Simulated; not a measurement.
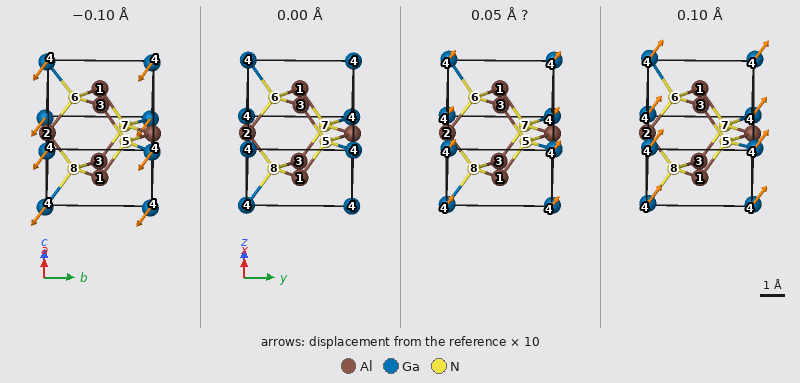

A scan of solid Al3GaN4 (P-43m): the whole Ga sublattice is shifted rigidly, along Cartesian [1 1 1], all else fixed. Style: ball-and-stick. Shown: the cell of the calculation, from a free direction. Orange arrows: displacements from the reference.

All numbers below come from DFT r2SCAN, scalar-relativistic, plane waves, PAW. Settings: plane-wave cutoff 500 eV; k-point mesh 6 × 6 × 6; occupations gaussian; smearing width 0.05 eV; no spin polarisation. Energies (free energies at the smearing named) are counted from the relaxed crystal.

```
displacement (Å)  ΔE (meV/cell)
         −0.1000           85.3
         −0.0750           49.2
         −0.0500           22.4
         −0.0250            5.8
          0.0000            0.0
          0.0250            6.1
          0.0500              ?
          0.0750           57.7
          0.0875           79.7
          0.1000          105.6
```

> Fill in the missing row.

A straight line between the two neighbours gives 31.9 meV/cell. A cubic through the four nearest rows (0.0000, 0.0250, 0.0750, 0.0875) gives, with Lagrange weights, (−0.1429)(0.0) + (0.6000)(6.1) + (1.0000)(57.7) + (−0.4571)(79.7) = 24.9 meV/cell. The calculation gives 24.9 meV/cell, so the cubic is right to the digits shown and the straight line 7.0 meV/cell too high, as the curve bends upwards here.

The whole profile:

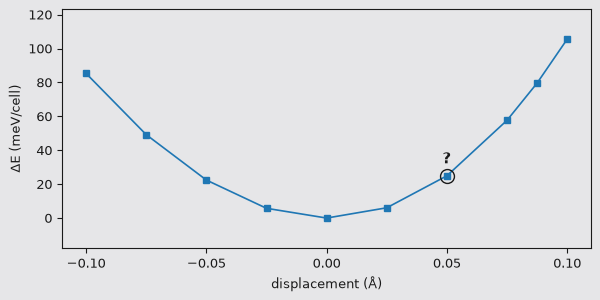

Time and hardware: 10 of the runs behind this (r2SCAN single point; inputs of 8 atoms) took 10 to 14 s of wall time each (median 12 s), on 2 threads of Intel Xeon Platinum 8259CL (Skylake/Cascade Lake). Launch command: `dft run input.yaml --threads 2 --pin off --max-ram 5120MiB --backend cpu --events-out ev --progress --plain --runs-dir out`. The hosts were shared, so the times are rough. The program was a development build.
